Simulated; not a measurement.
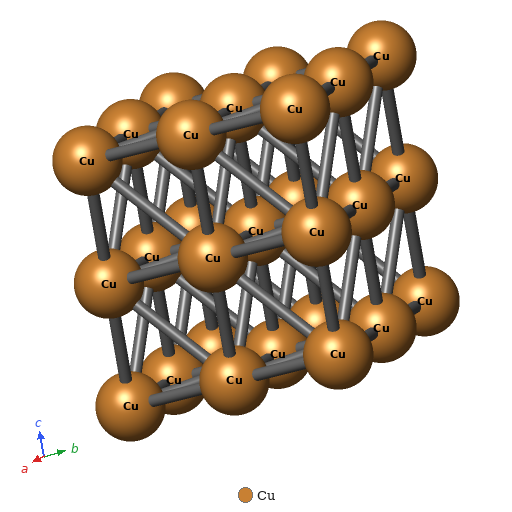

System: Cu, space group Fm-3m (No. 225). The picture shows the cell.

Structure:
```yaml
crystal:
  lattice:
    - [-3.61500, 3.61500, 0.00000]
    - [-3.61500, 0.00000, 3.61500]
    - [0.00000, 3.61500, 3.61500]
  atoms:
    - { symbol: Cu, position: [0.00000, 0.00000, 0.00000] }
    - { symbol: Cu, position: [0.50000, 0.00000, 0.00000] }
    - { symbol: Cu, position: [0.00000, 0.50000, 0.00000] }
    - { symbol: Cu, position: [0.00000, 0.00000, 0.50000] }
    - { symbol: Cu, position: [0.50000, 0.50000, 0.00000] }
    - { symbol: Cu, position: [0.50000, 0.00000, 0.50000] }
    - { symbol: Cu, position: [0.00000, 0.50000, 0.50000] }
    - { symbol: Cu, position: [0.50000, 0.50000, 0.50000] }
```

How it was computed, with an electronic-structure code: one atom of a crystal moved along a line, all else fixed, by plane-wave density functional theory with PAW datasets, free energies less that of the undisturbed cell; scalar-relativistic. Level: PBE, no spin polarisation.

- wave cutoff: 420 eV
- k mesh: 12×12×12
- occupations: Gaussian
- smearing width: 0.15 eV
- k shift: (0, 0, 0) (mesh steps)
- start: as given
- moved atom: 1
- direction: (1, 0, 0) (Cartesian unit vector)

The points at displacement −0.48, −0.24, 0.12, 0.36 and 0.6 follow from computed ones by symmetry.

Predict the energy change against displacement. The displacement runs from −0.6 Å to 0.6 Å.

The energy rises on both sides of the starting structure, which is therefore the lowest of these points. The energy change is 1.41 eV/cell at displacement −0.60 Å and 1.41 eV/cell at 0.60 Å; the lowest computed point is at displacement 0.00 Å (0.00 eV/cell), and no other minimum shows. The harmonic force constant k (E = k x²/2 near the start) is 6.95 eV/Å².

```tsv
displacement (Å)	energy change (eV/cell)
-0.60	1.41
-0.48	0.87
-0.36	0.47
-0.24	0.20
-0.12	0.05
0.00	0.00
0.12	0.05
0.18	0.11
0.24	0.20
0.30	0.32
0.36	0.47
0.42	0.65
0.48	0.87
0.54	1.12
0.60	1.41
```

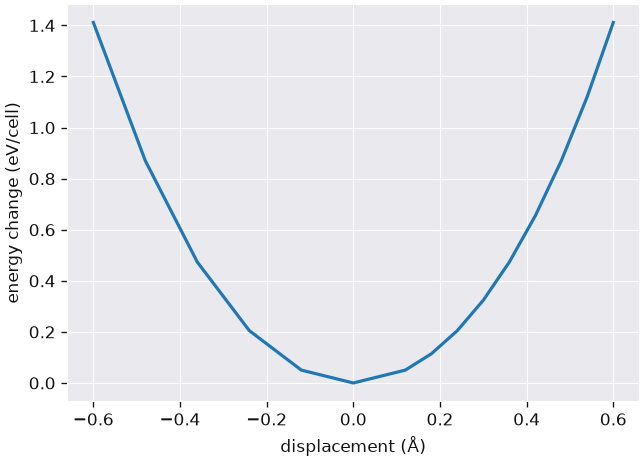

Keep in mind: reference crystal is not relaxed.

Time and hardware: 10 of the runs behind this (PBE single point; inputs of 8 atoms) took 5.2 to 90 s of wall time each (median 48 s), on 2 threads of AMD EPYC 9R45 (Zen 5) or Intel Xeon Platinum 8375C (Ice Lake). Launch command: `dft run input.yaml --threads 2 --pin off --max-ram 5120MiB --backend cpu --events-out ev --progress --plain --runs-dir out`. The hosts were shared, so the times are rough. The program was a development build.
